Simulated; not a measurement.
System: WO₃, space group P4/nmm (No. 129), 8 atoms in the cell.

```
W O
1.0
     5.30310    0.00000    0.00000
     0.00000    5.30310    0.00000
     0.00000    0.00000    3.93480
W O
2 6
Cartesian
  0.0000 2.6515 0.2613
  2.6515 0.0000 3.6735
  0.0000 2.6515 1.9910
  2.6515 0.0000 1.9438
  1.3258 1.3258 0.0000
  3.9773 1.3258 0.0000
  3.9773 3.9773 0.0000
  1.3258 3.9773 0.0000
```

Computed with an electronic-structure code: PBEsol, built-in PAW, no spin polarisation, no spin-orbit coupling, 4×4×5 k mesh, 420 eV cutoff.

Predict the main features of the band structure. The path is Γ–X–M–Γ–Z–R–A–Z|X–R|M–A.

The material is gapped. The gap along this path is 0.56 eV, from the valence-band top at Z to the conduction-band bottom at Γ; the smallest direct gap, at Γ, is only slightly larger at 0.57 eV. At Z the lowest conduction band lies only 0.01 eV higher. At Γ the top valence band lies only 0.01 eV lower. The top valence level at Z is a single band, not degenerate (spin aside). The top valence band spans 1.5 eV and the lowest conduction band 3.4 eV. The direct gaps are 4.10 eV at R, 4.33 eV at A and 0.58 eV at Z.

The cell was measured hot, at 1200 K. Spin-orbit coupling is left out, which matters for W. The PAW data sets were made with another functional. LDA, GGA and most meta-GGA functionals understate gaps. The usual form of WO3 is monoclinic.

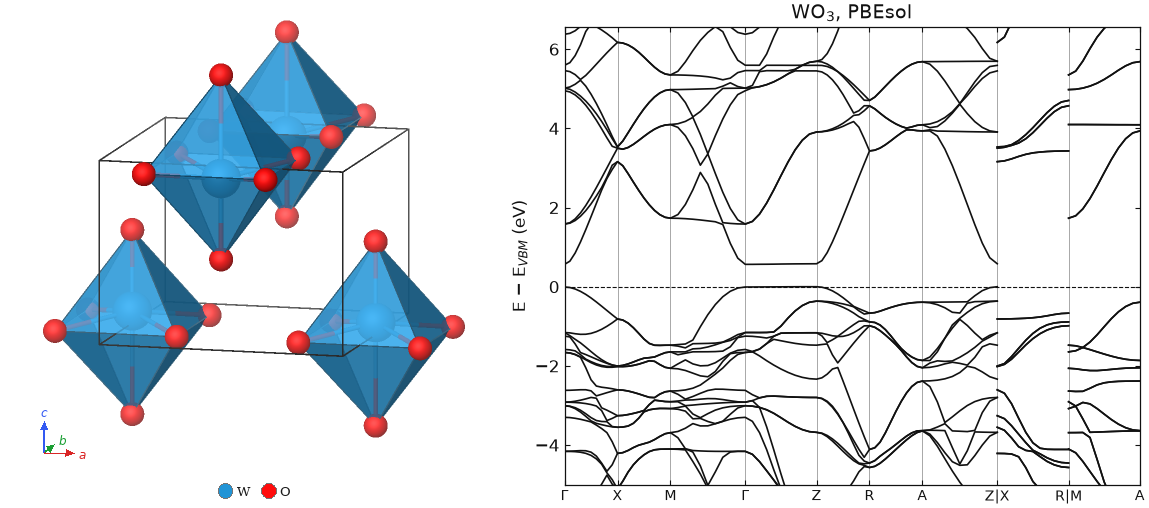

Band structure, beside the structure. Energies are counted from the top of the valence band.

Cost: a run of the PBEsol band structure behind this (8 atoms in its input) took 6.4 s of wall time on 4 threads of Arm Neoverse V2, with a peak memory of 0.54 GiB. Launch command: `dft run input.yaml --threads 4 --pin off --max-ram 11264MiB --backend cpu --events-out ev --progress --plain --runs-dir out`. The host was shared with other jobs. The program was a development build.
